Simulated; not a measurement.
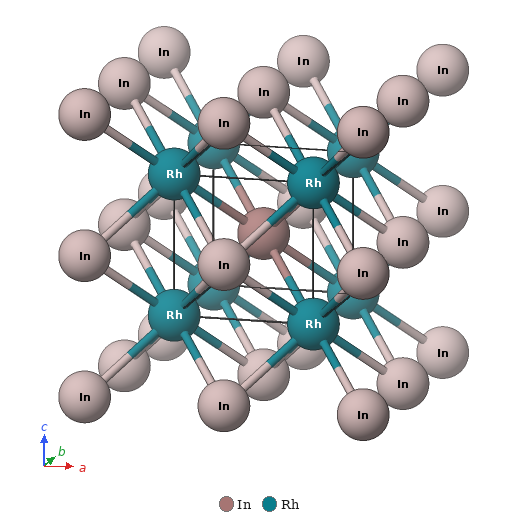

Drawn in the ball-and-stick manner and seen slightly off an axis. The parallelepiped is the conventional unit cell. The first bonded neighbours in the surrounding cells are also shown, in fainter colours.

InRh, caesium chloride (CsCl, B2) type, space group Pm-3m (No. 221), a = 3.237 Å, b = 3.237 Å, c = 3.237 Å, α = 90.00°, β = 90.00°, γ = 90.00°. Its origin is a structure as deposited in the Crystallography Open Database. Earlier steps of the study may have refined or changed the cell and positions. The program was used for an electronic-structure calculation on it.

This one geometry was computed with an electronic-structure code (DFT, plane waves, PAW) at four levels of theory: r2SCAN, PBE, PBE with spin-orbit coupling and LDA.

**Which level gives the highest pressure at this volume, and what does that say about its equilibrium volume?**

Highest: PBE (0.0 GPa) and PBE with spin-orbit coupling (0.0 GPa), which points to the largest equilibrium volume. Lowest, with the smallest volume: LDA (-11.3 GPa). Levels within 0.5 GPa of each other can't be told apart.

**How does the band gap change with the level of theory?**

All levels give a metal.

**Collect the results in a table.**

| level | cutoff (eV) | k-mesh of the run's cell | gap (eV) | pressure (GPa) |
| --- | --- | --- | --- | --- |
| r2SCAN | 500 | 14×14×14 | metal | -4.9 |
| PBE | 420 | 14×14×14 | metal | 0.0 |
| PBE with spin-orbit coupling | 420 | 14×14×14 | metal | 0.0 |
| LDA | 420 | 14×14×14 | metal | -11.3 |

Gaps are taken on the k-mesh, the band path or extra points of each run.

Wall-clock times with 2 atoms in the input: LDA single point, 20 s; PBE single point, 21 s; r2SCAN single point, 31 s; PBE single point with spin-orbit coupling, 47 s. They ran on one thread of Arm Neoverse V2. Launch command: `dft run input.yaml --threads 1 --pin off --max-ram 2560MiB --backend cpu --events-out ev --progress --plain --runs-dir out`. The times give a sense of scale, and aren't a controlled comparison. The hosts were shared with other jobs. The program was a development build.
